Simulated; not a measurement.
## Electronic structure of CrO₂ in real space

```xyz
12
Lattice="4.7661 0.0000 0.0000 0.0000 4.7661 0.0000 0.0000 0.0000 4.7661" Properties=species:S:1:pos:R:3 pbc="T T T"
Cr    0.0000    0.0000    0.0000
Cr    2.3831    2.3831    0.0000
Cr    0.0000    2.3831    2.3831
Cr    2.3831    0.0000    2.3831
O     1.1915    1.1915    1.1915
O     3.5746    3.5746    1.1915
O     1.1915    3.5746    3.5746
O     3.5746    1.1915    3.5746
O     1.1915    1.1915    3.5746
O     3.5746    3.5746    3.5746
O     1.1915    3.5746    1.1915
O     3.5746    1.1915    1.1915
```

Space group Fm-3m (the run itself found P4/mmm); a cell that goes back to a database of computed crystals (as listed there, or changed since), not necessarily the ambient phase; computed pressure about −9 GPa in this cell; the SCF solution may not be the lowest one; the program warned that another magnetic order may lie lower.

Theory: Kohn-Sham DFT of a periodic cell, PBE, built-in PAW.

In a PAW calculation such maps are meaningful between the atoms, not at the nuclei.

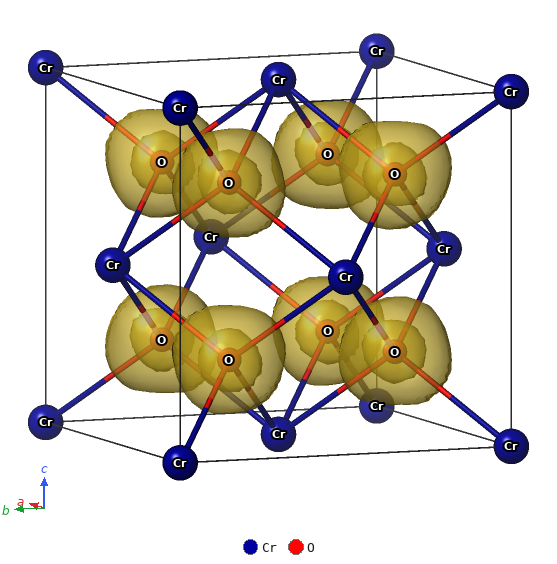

Figure 1. Isosurface of the ELF at 0.75 (yellow), seen at an oblique angle. Core shells and regions of very low density are left out. Sticks mark near contacts.

Q: Where are the electrons localised?

A: The ELF exceeds this value in eight regions wrapped around O (the valence shell of each), counted in one cell of 12 atoms. Any copies at cell faces, edges or corners count once. Profiles from the grid: Cr–O (2.06 Å): the ELF peaks at about 0.85 in the valence shell of O, 0.7 Å from its nucleus, and is about 0.25 at the midpoint; no localised pair shows between them.

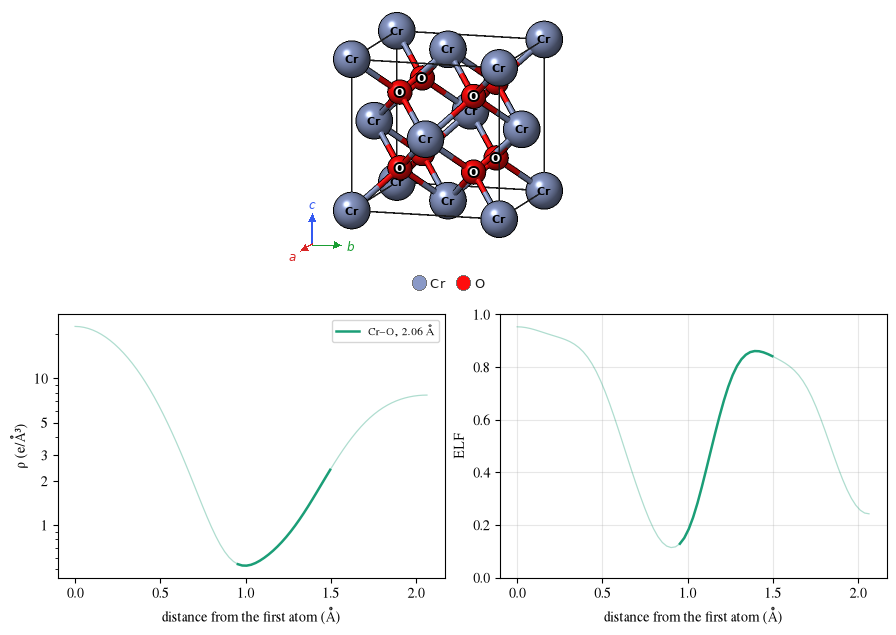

Figure 2. Valence charge density (pseudo) and ELF along straight lines between neighbouring atoms. Thin, pale parts lie inside the atomic spheres. The structure is drawn too.

Q: What can be read from the curves?

A: Cr–O (2.06 Å): ρ at the midpoint is about 0.54 e/Å³; the ELF peaks at about 0.85 in the valence shell of O, 0.7 Å from its nucleus, and is about 0.25 at the midpoint: no shared electron pair shows on this line.

Timing: the PBE single point behind this (6 atoms in its input) took 45 s of wall time on 2 threads of Arm Neoverse V2, with a peak memory of 0.61 GiB. The command was `dft run input.yaml --threads 2 --pin off --max-ram 5632MiB --backend cpu --events-out ev --progress --plain --runs-dir out`. The host was shared, so the time is rough. The program was a development build.
